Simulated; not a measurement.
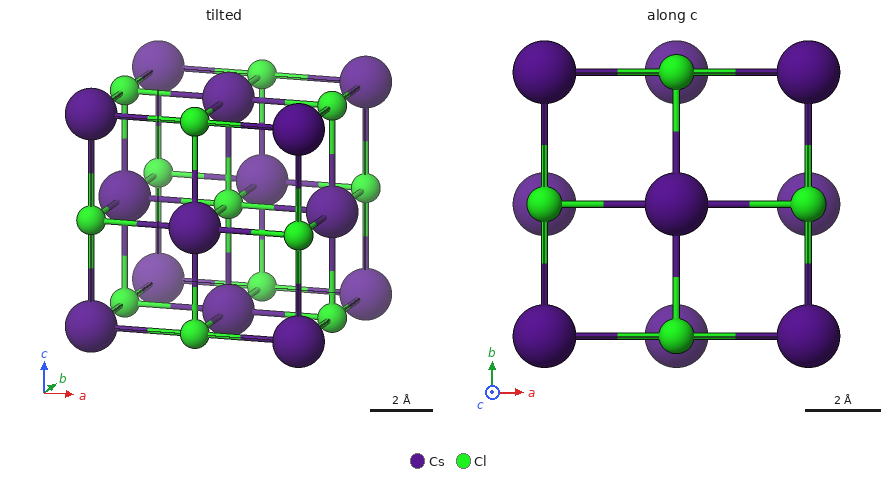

The image is a ball-and-stick drawing of a crystal, viewed slightly off an axis and along the c axis. The parallelepiped is the conventional unit cell. Cell: a = 7.08 Å, b = 7.08 Å, c = 7.08 Å, α = 90.00°, β = 90.00°, γ = 90.00°.

The starting point was a structure as deposited in the Crystallography Open Database. Earlier steps of the study may have refined or changed the cell and positions. A calculation with the program used it as input.

### What can be read from this drawing?

Formula: CsCl. Space group: Fm-3m (No. 225). Lattice: face-centred cubic. Among the common structure types it is rock salt (NaCl type). Cell content: 4 Cs, 4 Cl, that is 4 formula units. Each Cs has six Cl in an octahedral arrangement at about 3.5 Å. The Cl atoms are each bonded to six Cs in an octahedral arrangement at about 3.5 Å. The bonds build a three-dimensional framework.

Electronic-structure method: DFT PBEsol, scalar-relativistic, plane waves, PAW. Parameters: plane-wave cutoff 420 eV, k-points about 0.26 Å⁻¹ apart, Gaussian smearing of 0.02 eV, no spin polarisation.

### Classify it as metallic or gapped, with the value.

An insulator at this level, with a gap of 4.72 eV, indirect.

### List the Bader charges.

Cs +0.84 e; Cl -0.84 e.

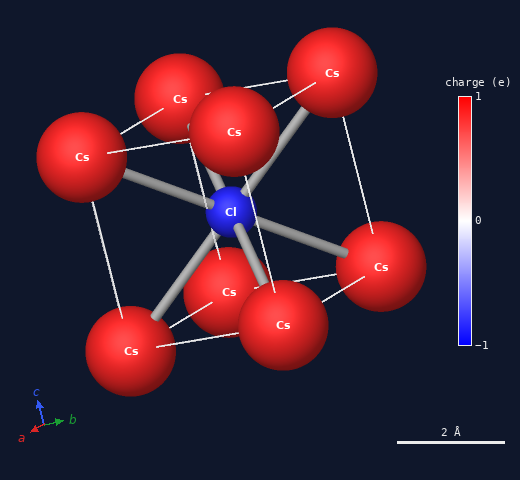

The atoms coloured by those charges. The run's cell of 2 atoms is drawn, so axes and origin can differ from the first picture.

### Are forces and stress small enough to call this relaxed?

No. All forces vanish to within 0.01 eV/Å. The pressure is -0.9 GPa, so the cell would contract.

Run time: the PBEsol single point behind this (2 atoms in its input) took 27 s of wall time on one thread of AMD EPYC (Zen 3), with a peak memory of 0.37 GiB. Launch command: `dft run input.yaml --threads 1 --pin off --max-ram 2560MiB --backend cpu --events-out ev --progress --plain --runs-dir out`. The host was shared, and the program was a development build.
